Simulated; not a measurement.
TaN

```yaml
crystal:
  lattice:
    - [2.97263, 0.00000, 0.00035]
    - [0.00000, 2.97263, 0.00035]
    - [0.00053, 0.00053, 4.46742]
  atoms:
    - { symbol: Ta, position: [0.00000, 0.00000, 0.00000] }
    - { symbol: Ta, position: [0.50000, 0.50000, 0.50000] }
    - { symbol: N, position: [0.00000, 0.00000, 0.50000] }
    - { symbol: N, position: [0.50000, 0.50000, 0.00000] }
```

Space group I4/mmm (the run itself found C2/m); changed on purpose from its base cell (band edges of the strained film's bulk); computed pressure about 28 GPa in this cell.

Theory: DFT PBEsol, scalar-relativistic, plane waves, PAW.

The density is the valence pseudo-density of a PAW calculation; it isn't the true density close to the nuclei.

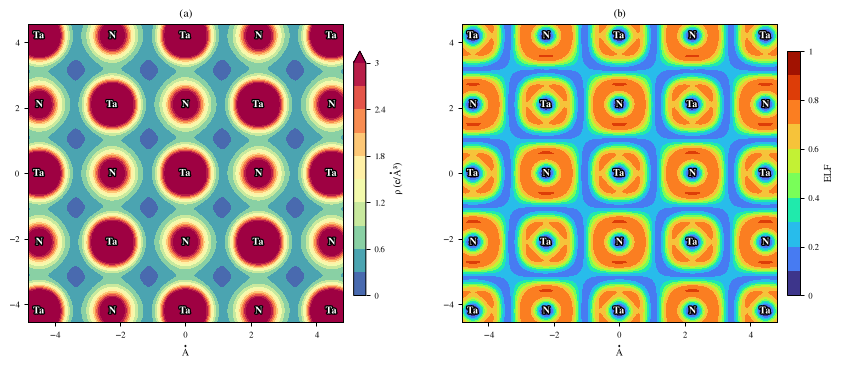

Figure 1. (a) valence pseudo-density; (b) ELF on the (110) plane of the conventional cell.

### What do the fields say about this system?

The section cuts through Ta and N sites.
Ta–N (2.10 Å): ρ is about 0.68 e/Å³ halfway; the ELF peaks at about 0.80 in the valence shell of N, 0.6 Å from its nucleus, and drops to about 0.15 between the two atoms; no shared electron pair shows on this line.
Ta–N (2.23 Å): ρ is about 0.5 e/Å³ halfway; the ELF peaks at about 0.80 in the valence shell of N, 0.6 Å from its nucleus, and is about 0.15 at the midpoint; no shared electron pair shows on this line.
Ta–Ta (3.07 Å): the density is about 0.25 e/Å³ at the midpoint; the ELF is about 0.20 at the midpoint; no localised pair shows between them.
Between the atoms the lowest density in this plane is 0.25 e/Å³.
The features right at Ta lie inside the PAW spheres, where the map follows smoothed inner orbitals and isn't to be read closely.

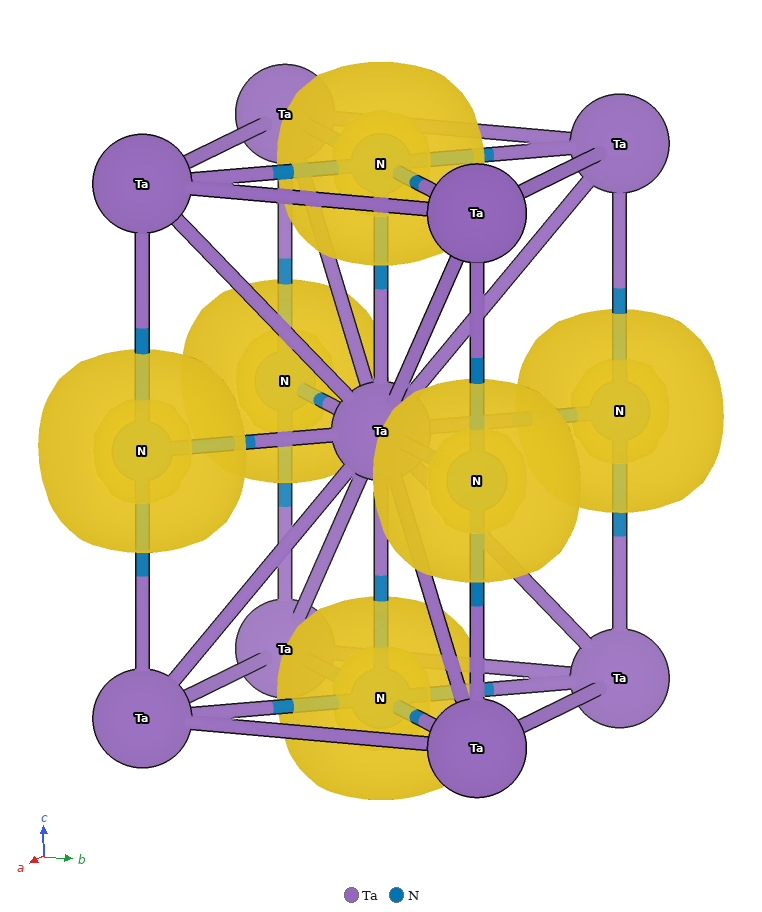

Figure 2. Isosurface of the electron localisation function at 0.65 (yellow), seen slightly off an axis. Core shells and regions of very low density are left out. Sticks mark near contacts.

### Where are the electrons localised?

The surface consists of two regions wrapped around N (the valence shell of each), counted in one cell of 4 atoms. Regions shared between cells count once. Along the contacts the grid gives the following. Ta–Ta (2.97 Å): the ELF is about 0.20 at the midpoint: no shared electron pair shows on this line.

### Does the calculation give a band gap?

It has no gap at the Fermi level in this calculation; for some compounds with open d or f shells that is a failure of the functional, or of the magnetic order tried, and not a property.

Run time: the PBEsol single point behind this (2 atoms in its input) needed 5.6 s of wall time on 2 threads of Arm Neoverse V2, with a peak memory of 0.42 GiB. Command: `dft run input.yaml --threads 2 --pin off --max-ram 5120MiB --backend cpu --events-out ev --progress --plain --runs-dir out`. The host was shared, and the program was a development build.
